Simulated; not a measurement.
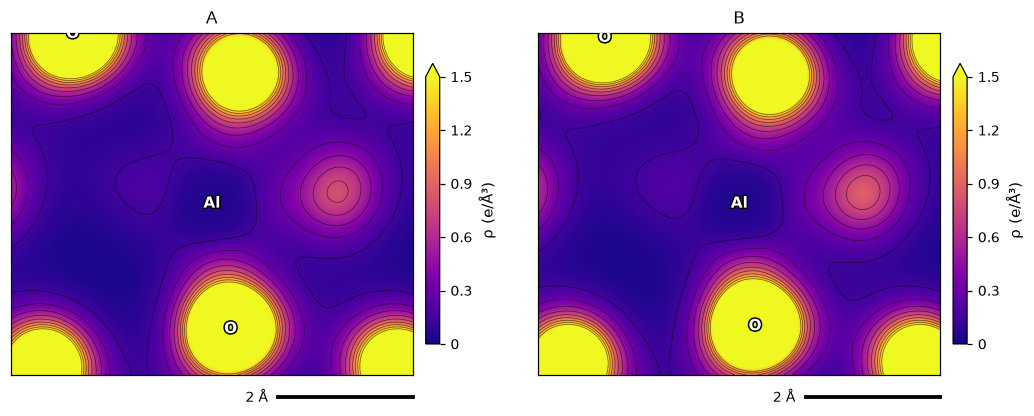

Al$_{2}$O$_{3}$. The valence pseudo-density of two cells that differ in size and shape, on the (001) plane of each (indices in the axes of the calculation cell), at one length scale and on one colour scale; one has 9.0 and the other 9.5 Å³ an atom.

Space group R-3; a cell that goes back to a database of computed crystals (as listed there, or changed since), not necessarily the ambient phase.

Method: DFT LDA, scalar-relativistic, plane waves, PAW.

Core electrons are frozen (PAW), and the valence fields are smoothed inside the atomic spheres.

The larger cell:

```
Al O
1.0
     2.49302    1.43935    4.43090
    -2.49302    1.43935    4.43090
     0.00000   -2.87869    4.43090
Al O
4 6
Direct
  0.00000 0.00000 0.00000
  0.50000 0.50000 0.50000
  0.69367 0.69367 0.69367
  0.30633 0.30633 0.30633
  0.39552 0.10868 0.72085
  0.89132 0.27915 0.60448
  0.27915 0.60448 0.89132
  0.72085 0.39552 0.10868
  0.10868 0.72085 0.39552
  0.60448 0.89132 0.27915
```

The smaller cell: a = 5.239 Å, b = 5.239 Å, c = 5.239 Å, α = 55.05°, β = 55.05°, γ = 55.05°.

Question: Which panel shows the smaller cell, and what does the compression change?

Answer: Panel B is the smaller cell, by 6 % in volume. From the larger cell to the smaller, the shortest Al–O contact goes from 1.89 to 1.84 Å, and the density at its midpoint from 0.62 to 0.68 e/Å³; the pressure goes from −19 to −7 GPa; the Kohn–Sham gap goes from 4.9 eV to 5.7 eV.

Cost: of two timed runs behind this (LDA single point; inputs of 10 atoms), the shorter took 3.4 s of wall time and the longer 3.5 s, on 2 threads of AMD EPYC 7R43 (Zen 3). Launch command: `dft run input.yaml --threads 2 --pin off --max-ram 5120MiB --backend cpu --events-out ev --progress --plain --runs-dir out`. The hosts were shared, so the times are rough. The program was a development build.
